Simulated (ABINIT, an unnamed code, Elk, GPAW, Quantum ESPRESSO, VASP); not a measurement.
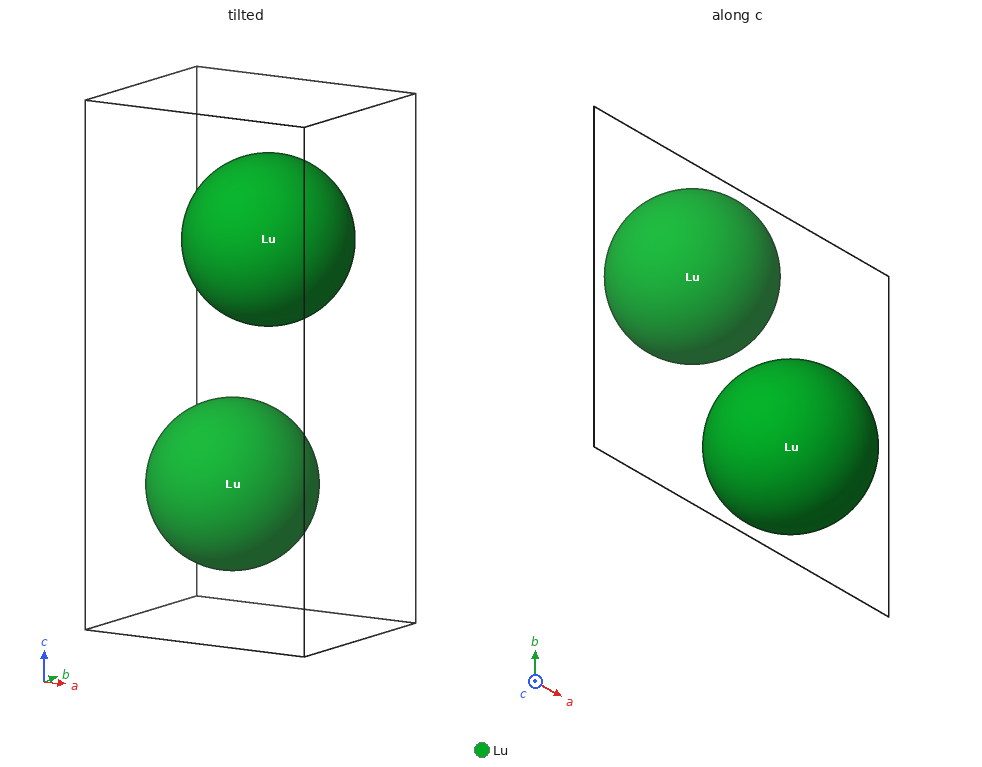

Lu, hexagonal close-packed (Mg type), space group P6₃/mmc (No. 194), a = 3.503 Å, b = 3.503 Å, c = 5.551 Å, α = 90.00°, β = 90.00°, γ = 120.00° (29.50 Å³/atom). Spheres-only representation of a periodic structure, projected slightly off an axis and along the c axis. The parallelepiped is the conventional unit cell. The cell is a structure as deposited in the Crystallography Open Database.

The cell was scaled uniformly, at fixed shape and fractional positions, in seven programs or potential sets. Alike in all runs: functional PBE; k mesh 9 × 9 × 5 on the run's cell of 2 atoms; occupations fermi-dirac, width 0.05 eV; no spin polarisation; no spin-orbit coupling.

Energies from unnamed-code LAPW (all-electron):

| volume (Å³/atom) | E − E(lowest point) (meV/atom) |
| --- | --- |
| 27.727 | 10.53 |
| 28.317 | 3.33 |
| 28.906 | 0.00 |
| 29.496 | 0.22 |
| 30.086 | 3.71 |
| 30.676 | 10.18 |
| 31.266 | 19.40 |

> What equilibrium volume and bulk modulus do these points give?

V0 = 29.16 Å³/atom, B0 = 45.9 GPa and B0′ = 3.3. V0 lies 1.1 % below the volume of the cell as given.

The same fit in all programs:

| program | V0 (Å³/atom) | B0 (GPa) | B0′ |
| --- | --- | --- | --- |
| unnamed-code LAPW (all-electron) | 29.16 | 45.9 | 3.3 |
| GPAW (PAW data 1.2.1) | 29.25 | 46.2 | 3.3 |
| VASP (PBE potentials, release 64 Lu) | 29.29 | 45.9 | 3.3 |
| Quantum ESPRESSO (SSSP 1.3 efficiency) | ? | ? | ? |
| Elk (all-electron) | 29.15 | 45.8 | 3.3 |
| unnamed code (unnamed-code PAW soft_1) | 29.16 | 46.0 | 3.3 |
| ABINIT (JTH PAW PBE v2.0) | 29.04 | 48.3 | 3.3 |

> What does Quantum ESPRESSO (SSSP 1.3 efficiency) give?

V0 = 29.17 Å³/atom, B0 = 46.3 GPa and B0′ = 3.3. The other rows span 29.04 to 29.29 Å³/atom and 45.8 to 48.3 GPa.

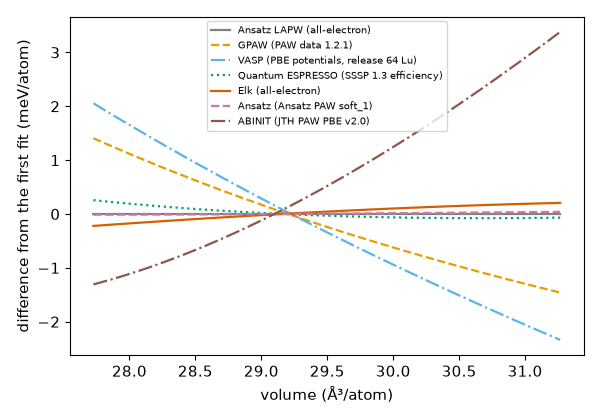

Each fitted curve, counted from its own minimum, less that of unnamed-code LAPW (all-electron). With one functional throughout, the spread comes from potentials, basis sets and numerical settings; B0′ is uncertain by a few tenths over so narrow a range.

Notes on single rows: GPAW (PAW data 1.2.1): one-centre terms of the f shell are cut off.

Caveat: the cell was scaled at fixed shape and fractional positions, which overstates the stiffness of a crystal with free parameters, most of all of layers and chains.

Wall times with 2 atoms in the input: PBE equation of state in the unnamed code (2 runs), 28 s to 3.6 min each on one thread. Each time covers all that its run computed. The hosts were shared, and the unnamed code was a development build. Quantum ESPRESSO was version 7.5.
